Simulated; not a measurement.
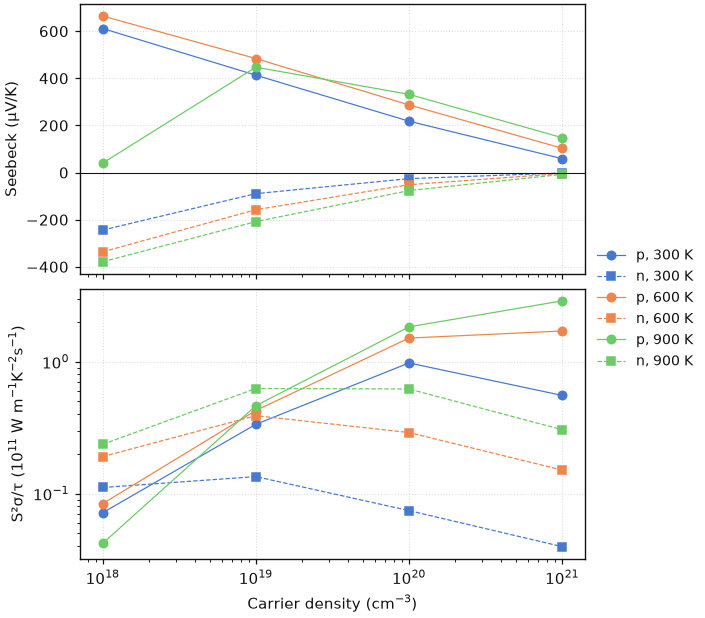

Seebeck coefficient and power factor over the relaxation time against doping (rigid bands, constant relaxation time, mean of three directions).

Input of the run:

```
crystal:
  lattice:
    - [3.2315513924, 0.0, 0.0]
    - [-1.6157756962, 2.7986055995, 0.0]
    - [0.0, 0.0, 10.6218995878]
  atoms:
    - { symbol: In, position: [0.0, 0.0, 0.9975842621] }
    - { symbol: Ga, position: [0.6666666667, 0.3333333333, 0.2594069613] }
    - { symbol: Ga, position: [0.6666666667, 0.3333333333, 0.7378884663] }
    - { symbol: Ga, position: [0.0, 0.0, 0.4984925632] }
    - { symbol: "N", position: [0.6666666667, 0.3333333333, 0.0801468586] }
    - { symbol: "N", position: [0.6666666667, 0.3333333333, 0.5561658934] }
    - { symbol: "N", position: [0.0, 0.0, 0.3168561444] }
    - { symbol: "N", position: [0.0, 0.0, 0.7952598509] }
basis:
  ecutwfc: 420
kpoints:
  mp_grid: { grid: [12, 12, 4] }
hamiltonian:
  xc: lda
scf:
  occupations: { method: gaussian, width: 0.02 }
output:
  eigenvalues: true
  states_by_energy: {}
checkpoint:
  read: start.run
  write: ck
  compress: false
  write_wavefunctions: false
  write_every: 100000
```

Launched with:
```bash
dft run input.yaml --threads 4 --pin off --max-ram 12288MiB --backend cpu --events-out ev --progress --plain --runs-dir out
```

**What are the Seebeck coefficients at 300 K and 10¹⁹ cm⁻³, and what do they say about the bands?**

At 300 K and 10¹⁹ cm⁻³ the Seebeck coefficient is 413 μV/K for holes and −89 μV/K for electrons; the larger size for holes shows the larger density-of-states mass of the valence band.

**Which case has the largest power factor over τ?**

The largest power factor over τ is for p type at 10²¹ cm⁻³ and 900 K, about 2.9 × 10¹¹ W m⁻¹ K⁻² s⁻¹.

The bands are interpolated from a finite k mesh, so the values are approximate.

Time and hardware: the LDA single point behind this (8 atoms in its input) took 23 min of wall time on 4 threads of Intel Xeon at 2.5 GHz (Skylake/Cascade Lake), with a peak memory of 1.9 GiB. The host was shared, and the program was a development build.
